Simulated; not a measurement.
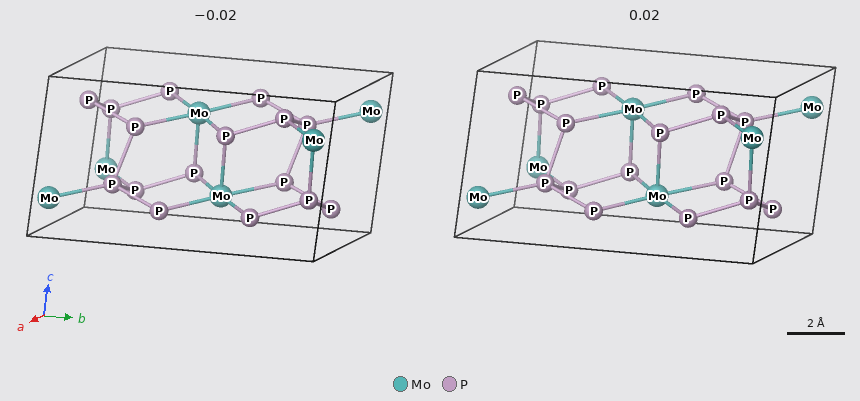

Crystalline MoP₄ (set up in C2/c), under equal strain along all axes (cell held, atoms relaxed), with energies (extrapolated to zero smearing) counted from the relaxed crystal, which is the row at zero. The picture shows the first and the last member. The picture is a ball-and-stick view of the conventional cell (2 times the calculation's cell), seen slightly off an axis. Lengths and directions refer to the drawn axes.

Computed with an electronic-structure code: DFT PBE, scalar-relativistic, plane waves, PAW. (plane-wave cutoff 420 eV; k-point mesh 8 × 8 × 8; occupations gaussian; smearing width 0.1 eV; no spin polarisation; atoms relaxed in a fixed cell; force threshold 0.008 eV/Å)

| strain | energy (meV/atom) | a (Å) | b (Å) | c (Å) |
| --- | --- | --- | --- | --- |
| −0.02 | 26.85 | 5.235 | 10.989 | 5.743 |
| −0.01 | ? | ? | ? | ? |
| 0.0 | 0.00 | 5.342 | 11.213 | 5.860 |
| 0.01 | 6.08 | 5.395 | 11.325 | 5.919 |
| 0.02 | 23.38 | 5.449 | 11.437 | 5.977 |

One row is withheld. What does the calculation give there?

Answer. A parabola through three neighbouring rows (−0.02, 0.0, 0.01) gives, with Lagrange weights, (0.3333)(26.85) + (1.0000)(0.00) + (−0.3333)(6.08) = 6.92 meV/atom. The calculation gives 6.46 meV/atom (a = 5.288 Å, b = 11.101 Å, c = 5.801 Å). The estimate is 0.46 meV/atom too high. From the first member to the last: Mo–P 2.397 → 2.522 Å, P–P 2.160 → 2.271 Å, Mo–P 2.434 → 2.520 Å.

The whole series:

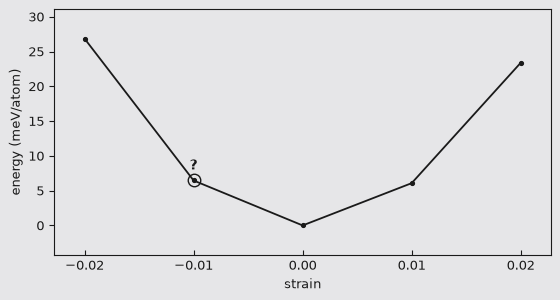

Wall-clock times with 10 atoms in the input, where recorded: PBE single point, 56 s; PBE relaxation (4 runs), 3.8 to 4.7 min each. They ran on 2 threads of Intel Xeon at 2.5 GHz (Skylake/Cascade Lake). Launch command: `dft run input.yaml --threads 2 --pin off --max-ram 5120MiB --backend cpu --events-out ev --progress --plain --runs-dir out`. Each time covers all that its run computed. The hosts were shared with other jobs. The program was a development build.
